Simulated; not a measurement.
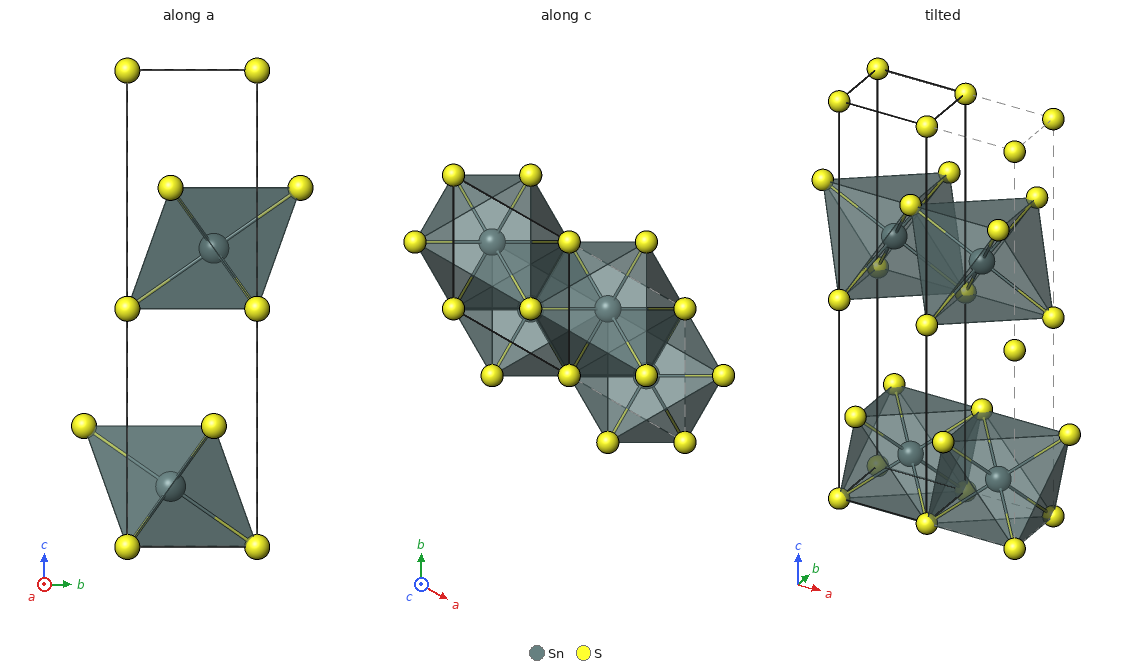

The structure above is drawn in polyhedral style and viewed along the a axis, along the c axis and slightly off an axis. A 2×1×1 array of cells is drawn; the conventional unit cell has the solid edges. A few atoms beyond the faces are included.

In words:

- The solid is SnS2.
- It belongs to space group P6_3mc (No. 186) and has a primitive hexagonal lattice.
- Content of the cell: 2 Sn, 4 S (Z = 2).
- The polyhedra are SnS6 octahedra; they share edges.
- Sn is surrounded by six S in an octahedral arrangement. S bonds to three Sn in a trigonal pyramidal arrangement.
- The contacts within bonding distance build SnS2 layers parallel to (001).

The structure was taken from a structure listed in the Materials Project. Earlier steps of the study, as a rule a relaxation of our own, may have changed the cell and positions, so they can lie some per cent off the listed ones. It was the input of a calculation with the program.

Timing: a run of the calculation behind this (6 atoms in its input) needed 11 s (wall time) on 4 threads of Arm Neoverse V2, with a peak memory of 0.51 GiB. The host was shared with other jobs. The program was a development build.
